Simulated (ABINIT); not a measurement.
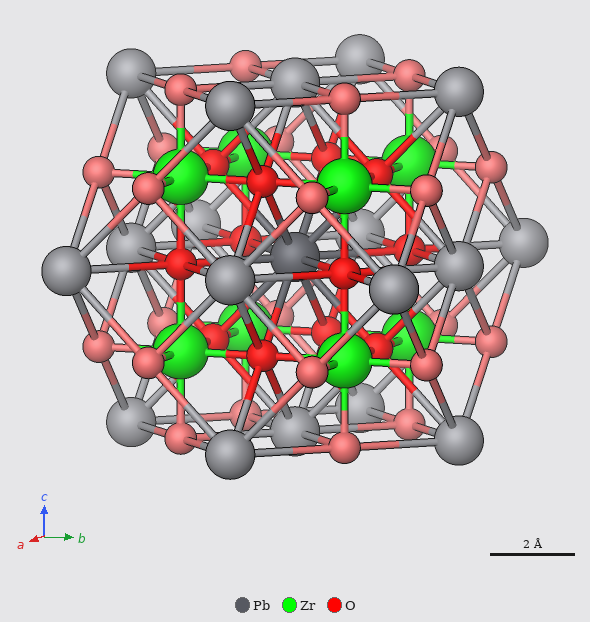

*The structure as given in the input (ball-and-stick view of the cell of the calculation, seen slightly off an axis; neighbours outside the cell are drawn fainter). An atom can appear more than once, as a periodic image.*

## Geometry relaxation, with input and output: ZrPbO3 (part 1 of 3)

The run: geometry relaxation of ZrPbO3 (Pm-3m, 5 atoms in the cell). Method and program: Kohn-Sham DFT of a periodic cell, LDA, PseudoDojo NC SR LDA v0.4.1 standard, no spin polarisation (ABINIT 10.8.3).

The structure derives from a Materials Project entry.

## What the program printed
```
.Version 10.8.3 of ABINIT
 Symmetries : space group Pm -3 m (#221); Bravais cP (primitive cubic)
================================================================================
 Values of the parameters that define the memory need of the present run
     intxc =       0    ionmov =       2      iscf =       7    lmnmax =       6
     lnmax =       6     mgfft =      54  mpssoang =       3    mqgrid =    3001
     natom =       5  nloc_mem =       1    nspden =       1   nspinor =       1
    nsppol =       1      nsym =      48    n1xccc =    2501    ntypat =       3
    occopt =       3   xclevel =       1
       mpw =        8261          nfft =      157464          nkpt =          10
================================================================================
================================================================================

--------------------------------------------------------------------------------
------------- Echo of variables that govern the present computation ------------
--------------------------------------------------------------------------------
 -outvars: echo values of preprocessed input variables --------
            acell      1.0000000000E+00  1.0000000000E+00  1.0000000000E+00 Bohr
              amu      2.07200000E+02  9.12240000E+01  1.59994000E+01
          chkprim           0
      chksymtnons           0
          dilatmx      1.08000000E+00
             ecut      4.20000000E+01 Hartree
           ecutsm      5.00000000E-01 Hartree
           ionmov           2
              ixc           7
         kptrlatt        4    0    0      0    4    0      0    0    4
          kptrlen      3.18149226E+01
            natom           5
            nband          27
            ngfft          54      54      54
             nkpt          10
            nstep          80
             nsym          48
            ntime          50
           ntypat           3
           occopt           3
          optcell           2
           prtden           0
        prtebands           0
           prteig           0
            prtwf           0
            rprim      7.9537306469E+00  0.0000000000E+00  0.0000000000E+00
                       0.0000000000E+00  7.9537306469E+00  0.0000000000E+00
                       0.0000000000E+00  0.0000000000E+00  7.9537306469E+00
          spgroup         221
           tolmxf      2.00000000E-05
           tolsym      1.00000000E-06
           tolvrs      1.00000000E-12
           tsmear      1.83746611E-03 Hartree
            typat      1  2  3  3  3
           xangst      2.1044664986E+00  2.1044664986E+00  2.1044664986E+00
                       0.0000000000E+00  0.0000000000E+00  0.0000000000E+00
                       0.0000000000E+00  2.1044664986E+00  0.0000000000E+00
                       0.0000000000E+00  0.0000000000E+00  2.1044664986E+00
                       2.1044664986E+00  0.0000000000E+00  0.0000000000E+00
            xcart      3.9768653235E+00  3.9768653235E+00  3.9768653235E+00
                       0.0000000000E+00  0.0000000000E+00  0.0000000000E+00
                       0.0000000000E+00  3.9768653235E+00  0.0000000000E+00
                       0.0000000000E+00  0.0000000000E+00  3.9768653235E+00
                       3.9768653235E+00  0.0000000000E+00  0.0000000000E+00
             xred      5.0000000000E-01  5.0000000000E-01  5.0000000000E-01
                       0.0000000000E+00  0.0000000000E+00  0.0000000000E+00
                       0.0000000000E+00  5.0000000000E-01  0.0000000000E+00
                       0.0000000000E+00  0.0000000000E+00  5.0000000000E-01
                       5.0000000000E-01  0.0000000000E+00  0.0000000000E+00
            znucl       82.00000   40.00000    8.00000

================================================================================

 chkinp: Checking input parameters for consistency.

================================================================================
== DATASET  1 ==================================================================

--- !DatasetInfo
iteration_state: {dtset: 1, }
dimensions: {natom: 5, nkpt: 10, mband: 27, nsppol: 1, nspinor: 1, nspden: 1, mpw: 8261, }
cutoff_energies: {ecut:  42.0, pawecutdg:  -1.0, }
electrons: {nelect:   4.40000000E+01, charge:   0.00000000E+00, occopt:   3.00000000E+00, tsmear:   1.83746611E-03, }
meta: {optdriver: 0, ionmov: 2, optcell: 2, iscf: 7, paral_kgb: 0, }
...

 Exchange-correlation functional for the present dataset will be:
  LDA: Perdew-Wang 92 LSD fit to Ceperley-Alder data - ixc=7
  J.P.Perdew and Y.Wang, PRB 45, 13244 (1992)

 Real(R)+Recip(G) space primitive vectors, cartesian coordinates (Bohr,Bohr^-1):
 R(1)=  7.9537306  0.0000000  0.0000000  G(1)=  0.1257272  0.0000000  0.0000000
 R(2)=  0.0000000  7.9537306  0.0000000  G(2)=  0.0000000  0.1257272  0.0000000
 R(3)=  0.0000000  0.0000000  7.9537306  G(3)=  0.0000000  0.0000000  0.1257272
 Unit cell volume ucvol=  5.0316757E+02 bohr^3
 Angles (23,13,12)=  9.00000000E+01  9.00000000E+01  9.00000000E+01 degrees

 getcut: wavevector=  0.0000  0.0000  0.0000  ngfft=  54  54  54
         ecut(hartree)=     48.989   => boxcut(ratio)=   2.15481

--- Pseudopotential description ------------------------------------------------
- pspini: atom type   1  psp file is ./Pb.upf
  82.00000  14.00000  180309                  znucl, zion, pspdat
12 -1012 2 -1 1638                            pspcod,pspxc,lmax,lloc,mmax
     nproj     2     2     2

- pspini: atom type   2  psp file is ./Zr.upf
  40.00000  12.00000  180309                  znucl, zion, pspdat
12 -1012 2 -1 1584                            pspcod,pspxc,lmax,lloc,mmax
     nproj     2     2     2

- pspini: atom type   3  psp file is ./O.upf
   8.00000   6.00000  201201                  znucl, zion, pspdat
12 -1012 2 -1 926                             pspcod,pspxc,lmax,lloc,mmax
     nproj     2     2     1

   3.60110417E+03                                ecore*ucvol(ha*bohr**3)
--------------------------------------------------------------------------------

================================================================================

=== [ionmov= 2] Broyden-Fletcher-Goldfarb-Shanno method (forces)
================================================================================

--- Iteration: ( 1/50) Internal Cycle: (1/1)
--------------------------------------------------------------------------------

---SELF-CONSISTENT-FIELD CONVERGENCE--------------------------------------------

--- !BeginCycle
iteration_state: {dtset: 1, itime: 1, icycle: 1, }
solver: {iscf: 7, nstep: 80, nline: 4, wfoptalg: 0, }
tolerances: {tolvrs: 1.00E-12, }
...

     iter   Etot(hartree)      deltaE(h)  residm     vres2
 ETOT  1  -170.07089594677    -1.701E+02 1.281E-01 2.870E+03
 ETOT  2  -169.69615989604     3.747E-01 4.632E-02 4.228E+03
 ETOT  3  -170.62855103909    -9.324E-01 1.954E-02 3.023E+02
 ETOT  4  -170.67586395579    -4.731E-02 4.200E-03 6.346E+00
 ETOT  5  -170.67669712313    -8.332E-04 1.062E-03 1.904E+00
 ETOT  6  -170.67697647592    -2.794E-04 9.491E-04 2.286E-02
 ETOT  7  -170.67697951040    -3.034E-06 4.832E-04 3.996E-03
 ETOT  8  -170.67698021512    -7.047E-07 3.181E-04 3.469E-06
 ETOT  9  -170.67698021697    -1.842E-09 3.059E-04 1.119E-06
 ETOT 10  -170.67698021718    -2.115E-10 1.827E-04 8.874E-08
 ETOT 11  -170.67698021721    -3.413E-11 3.553E-04 6.695E-09
 ETOT 12  -170.67698021721     6.253E-12 3.603E-04 7.126E-10
 ETOT 13  -170.67698021720     5.230E-12 1.754E-03 2.649E-11
 ETOT 14  -170.67698021721    -1.214E-11 1.364E-03 8.318E-13

 At SCF step   14       vres2   =  8.32E-13 < tolvrs=  1.00E-12 =>converged.

 Cartesian components of stress tensor (hartree/bohr^3)
  sigma(1 1)=  3.81648520E-04  sigma(3 2)=  0.00000000E+00
  sigma(2 2)=  3.81648520E-04  sigma(3 1)=  0.00000000E+00
  sigma(3 3)=  3.81648520E-04  sigma(2 1)=  0.00000000E+00

--- !ResultsGS
iteration_state: {dtset: 1, itime: 1, icycle: 1, }
comment   : Summary of ground state results
lattice_vectors:
- [  7.9537306,   0.0000000,   0.0000000, ]
- [  0.0000000,   7.9537306,   0.0000000, ]
- [  0.0000000,   0.0000000,   7.9537306, ]
lattice_lengths: [   7.95373,    7.95373,    7.95373, ]
lattice_angles: [ 90.000,  90.000,  90.000, ] # degrees, (23, 13, 12)
lattice_volume:   5.0316757E+02
convergence: {deltae: -1.214E-11, res2:  8.318E-13, residm:  1.364E-03, diffor: null, }
etotal    :  -1.70676980E+02
entropy   :   0.00000000E+00
fermie    :   2.06342198E-01
cartesian_stress_tensor: # hartree/bohr^3
- [  3.81648520E-04,   0.00000000E+00,   0.00000000E+00, ]
- [  0.00000000E+00,   3.81648520E-04,   0.00000000E+00, ]
- [  0.00000000E+00,   0.00000000E+00,   3.81648520E-04, ]
pressure_GPa:  -1.1228E+01
xred      :
- [  5.0000E-01,   5.0000E-01,   5.0000E-01, Pb]
- [  0.0000E+00,   0.0000E+00,   0.0000E+00, Zr]
- [  0.0000E+00,   5.0000E-01,   0.0000E+00,  O]
- [  0.0000E+00,   0.0000E+00,   5.0000E-01,  O]
- [  5.0000E-01,   0.0000E+00,   0.0000E+00,  O]
cartesian_forces: # hartree/bohr
- [ -0.00000000E+00,  -0.00000000E+00,  -0.00000000E+00, ]
- [ -0.00000000E+00,  -0.00000000E+00,  -0.00000000E+00, ]
- [ -0.00000000E+00,  -0.00000000E+00,  -0.00000000E+00, ]
- [ -0.00000000E+00,  -0.00000000E+00,  -0.00000000E+00, ]
- [ -0.00000000E+00,  -0.00000000E+00,  -0.00000000E+00, ]
force_length_stats: {min:   0.00000000E+00, max:   0.00000000E+00, mean:   0.00000000E+00, }
...

 Integrated electronic density in atomic spheres:
 ------------------------------------------------
 Atom  Sphere_radius  Integrated_density
    1        2.00000         10.00794022
    2        2.00000          8.26782195
    3        2.00000          6.14149758
    4        2.00000          6.14149758
    5        2.00000          6.14149758

---OUTPUT-----------------------------------------------------------------------

 Cartesian coordinates (xcart) [bohr]
  3.97686532345000E+00  3.97686532345000E+00  3.97686532345000E+00
  0.00000000000000E+00  0.00000000000000E+00  0.00000000000000E+00
  0.00000000000000E+00  3.97686532345000E+00  0.00000000000000E+00
  0.00000000000000E+00  0.00000000000000E+00  3.97686532345000E+00
  3.97686532345000E+00  0.00000000000000E+00  0.00000000000000E+00
 Reduced coordinates (xred)
  5.00000000000000E-01  5.00000000000000E-01  5.00000000000000E-01
  0.00000000000000E+00  0.00000000000000E+00  0.00000000000000E+00
  0.00000000000000E+00  5.00000000000000E-01  0.00000000000000E+00
  0.00000000000000E+00  0.00000000000000E+00  5.00000000000000E-01
  5.00000000000000E-01  0.00000000000000E+00  0.00000000000000E+00
 Cartesian forces (fcart) [Ha/bohr]; max,rms= 0.00000E+00 0.00000E+00 (free atoms)
 -0.00000000000000E+00 -0.00000000000000E+00 -0.00000000000000E+00
 -0.00000000000000E+00 -0.00000000000000E+00 -0.00000000000000E+00
 -0.00000000000000E+00 -0.00000000000000E+00 -0.00000000000000E+00
 -0.00000000000000E+00 -0.00000000000000E+00 -0.00000000000000E+00
 -0.00000000000000E+00 -0.00000000000000E+00 -0.00000000000000E+00
 Gradient of E wrt nuclear positions in reduced coordinates (gred)
  0.00000000000000E+00  0.00000000000000E+00  0.00000000000000E+00
  0.00000000000000E+00  0.00000000000000E+00  0.00000000000000E+00
  0.00000000000000E+00  0.00000000000000E+00  0.00000000000000E+00
  0.00000000000000E+00  0.00000000000000E+00  0.00000000000000E+00
  0.00000000000000E+00  0.00000000000000E+00  0.00000000000000E+00
 Scale of Primitive Cell (acell) [bohr]
  1.00000000000000E+00  1.00000000000000E+00  1.00000000000000E+00
 Real space primitive translations (rprimd) [bohr]
  7.95373064690000E+00  0.00000000000000E+00  0.00000000000000E+00
  0.00000000000000E+00  7.95373064690000E+00  0.00000000000000E+00
  0.00000000000000E+00  0.00000000000000E+00  7.95373064690000E+00
 Unitary Cell Volume (ucvol) [Bohr^3]=  5.03167565621786E+02
 Angles (23,13,12)= [degrees]
  9.00000000000000E+01  9.00000000000000E+01  9.00000000000000E+01
 Lengths [Bohr]
  7.95373064690000E+00  7.95373064690000E+00  7.95373064690000E+00
 Stress tensor in cartesian coordinates (strten) [Ha/bohr^3]
  3.81648519652420E-04  0.00000000000000E+00  0.00000000000000E+00
  0.00000000000000E+00  3.81648519652403E-04  0.00000000000000E+00
  0.00000000000000E+00  0.00000000000000E+00  3.81648519652394E-04
 Total energy (etotal) [Ha]= -1.70676980217213E+02

--- Iteration: ( 2/50) Internal Cycle: (1/1)
--------------------------------------------------------------------------------

---SELF-CONSISTENT-FIELD CONVERGENCE--------------------------------------------

--- !BeginCycle
iteration_state: {dtset: 1, itime: 2, icycle: 1, }
solver: {iscf: 7, nstep: 80, nline: 4, wfoptalg: 0, }
tolerances: {tolvrs: 1.00E-12, }
...

     iter   Etot(hartree)      deltaE(h)  residm     vres2
 ETOT  1  -170.65024816283    -1.707E+02 1.036E-02 2.551E+02
 ETOT  2  -170.62222413024     2.802E-02 2.801E-03 2.772E+02
 ETOT  3  -170.67934378097    -5.712E-02 1.744E-03 1.476E+01
 ETOT  4  -170.68209048228    -2.747E-03 7.966E-04 2.069E-01
 ETOT  5  -170.68213016605    -3.968E-05 4.127E-04 6.994E-03
 ETOT  6  -170.68213076212    -5.961E-07 1.840E-04 5.018E-04
 ETOT  7  -170.68213083203    -6.990E-08 1.116E-04 6.680E-06
 ETOT  8  -170.68213083342    -1.396E-09 4.928E-05 1.232E-07
 ETOT  9  -170.68213083346    -3.431E-11 3.068E-05 1.161E-10
 ETOT 10  -170.68213083345     6.310E-12 1.346E-05 9.744E-12
 ETOT 11  -170.68213083345    -2.473E-12 1.307E-05 1.142E-12
 ETOT 12  -170.68213083345     3.354E-12 3.710E-06 6.946E-15

 At SCF step   12       vres2   =  6.95E-15 < tolvrs=  1.00E-12 =>converged.

 Cartesian components of stress tensor (hartree/bohr^3)
  sigma(1 1)=  2.15778506E-04  sigma(3 2)=  0.00000000E+00
  sigma(2 2)=  2.15778506E-04  sigma(3 1)=  0.00000000E+00
  sigma(3 3)=  2.15778506E-04  sigma(2 1)=  0.00000000E+00
```

Timing: the LDA cell relaxation behind this (5 atoms in its input) took 6.4 min of wall time on one thread of Intel Xeon Platinum 8488C (Sapphire Rapids). Launch command: `abinit run.abi > log 2>&1`. The host was shared with other jobs, which can slow a run.
